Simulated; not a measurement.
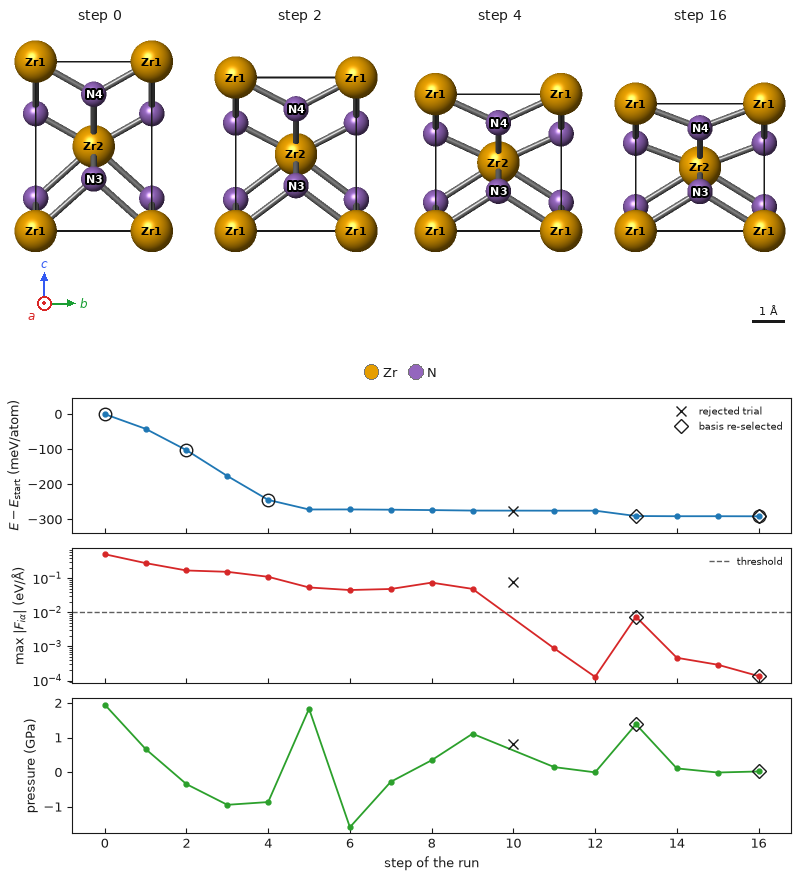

Frames of a relaxation of a crystal of ZrN2 (a generated structure, set up in P4_2/nmc), marked on the history of the run. Style: ball-and-stick. Shown: the cell of the calculation, along the a axis.

Case: O → N on all its sites, cell and atoms relaxed.

Level of theory: DFT PBE, scalar-relativistic, plane waves, PAW.

The input:
```yaml
crystal:
  lattice:
    - [3.6966364989, 0.0, 0.0]
    - [0.0, 3.6966364989, 0.0]
    - [0.0, 0.0, 5.3927781407]
  atoms:
    - { symbol: Zr, position: [0.0, 0.0, 0.0] }
    - { symbol: Zr, position: [0.5, 0.5, 0.5] }
    - { symbol: "N", position: [0.0, 0.5, 0.3071893779] }
    - { symbol: "N", position: [0.0, 0.5, 0.8071893779] }
    - { symbol: "N", position: [0.5, 0.0, 0.6928106221] }
    - { symbol: "N", position: [0.5, 0.0, 0.1928106221] }
basis:
  ecutwfc: 420
kpoints:
  mp_grid: { grid: [10, 10, 8] }
hamiltonian:
  xc: pbe
scf:
  occupations: { method: gaussian, width: 0.1 }
output:
  forces: true
  stress: true
  eigenvalues: true
relax:
  adjacent_minimum: "off"
  f_tol: 0.01
  max_steps: 60
  cell: { stress_tol: 0.1 }
```

Run as
```bash
dft run input.yaml --threads 1 --pin off --max-ram 2560MiB --backend cpu --events-out ev --progress --plain --runs-dir out
```

### What happens along the run?

The largest moves relative to the cell, 0.011 Å, are those of N3, N4, N5 and N6. N3 goes along +c. Zr stays in place. The volume changes by −7.8 %, with a = b 3.697 → 4.094 Å (+10.8 %), c 5.393 → 4.053 Å (−24.8 %). Some distances before and after: Zr1–N3 2.482 → 2.402 Å, Zr1–N4 2.121 → 2.187 Å. Among the angles between lasting bonds that change: Zr1–N3–Zr1 96.3° → 116.9°, Zr2–N3–Zr2 121.3° → 138.8°, Zr1–N3–Zr2 109.1° → 100.6°. The space group stays P4_2/nmc (No. 137). The energy falls by 291 meV per atom in 13 accepted moves (16 points after the start). The largest force component goes from 0.51 to 0.00014 eV/Å. Pressure: 1.95 GPa at the start and 0.02 GPa at the end. The line search rejected the trial step at point 10 of the run, counted from 0. The SCF was repeated twice at an unchanged geometry on a basis and grid sized afresh for the cell, which shifted the energy by 15.3 meV per atom at most. Energy changes below include the shifts from bases selected anew. From step 0 to 2: N atoms move most (0.06 Å), volume −2.2 %, energy −103 meV per atom. From step 2 to 4: N atoms move most (0.02 Å), volume −3.6 %, energy −142 meV per atom. From step 4 to 16: N atoms move most (0.08 Å), volume −2.2 %, energy −46.7 meV per atom.

| step | E − E(0), meV/atom | largest force component, eV/Å | pressure, GPa | volume, Å³/atom | note |
| --- | --- | --- | --- | --- | --- |
| 0 | 0.00 | 0.5103 | 1.95 | 12.282 |  |
| 1 | -41.90 | 0.2802 | 0.67 | 12.147 |  |
| 2 | -102.74 | 0.1701 | -0.35 | 12.015 |  |
| 3 | -176.31 | 0.1554 | -0.94 | 11.820 |  |
| 4 | -244.38 | 0.1110 | -0.86 | 11.585 |  |
| 5 | -271.68 | 0.0540 | 1.83 | 11.210 |  |
| 6 | -271.60 | 0.0453 | -1.59 | 11.385 |  |
| 7 | -272.32 | 0.0487 | -0.28 | 11.320 |  |
| 8 | -273.42 | 0.0748 | 0.35 | 11.274 |  |
| 9 | -274.80 | 0.0490 | 1.11 | 11.214 |  |
| 10 | -274.65 | 0.0759 | 0.81 | 11.248 | rejected |
| 11 | -275.10 | 0.0009 | 0.15 | 11.271 |  |
| 12 | -275.08 | 0.0001 | 0.00 | 11.277 |  |
| 13 | -290.34 | 0.0075 | 1.38 | 11.277 | same geometry, new basis |
| 14 | -290.89 | 0.0005 | 0.11 | 11.318 |  |
| 15 | -290.87 | 0.0003 | -0.01 | 11.325 |  |
| 16 | -291.10 | 0.0001 | 0.02 | 11.325 | same geometry, new basis |

The PBE cell relaxation behind this (6 atoms in its input) took 2.4 min of wall time on one thread of AMD EPYC 7R43 (Zen 3), with a peak memory of 0.52 GiB. The host was shared, and the program was a development build.
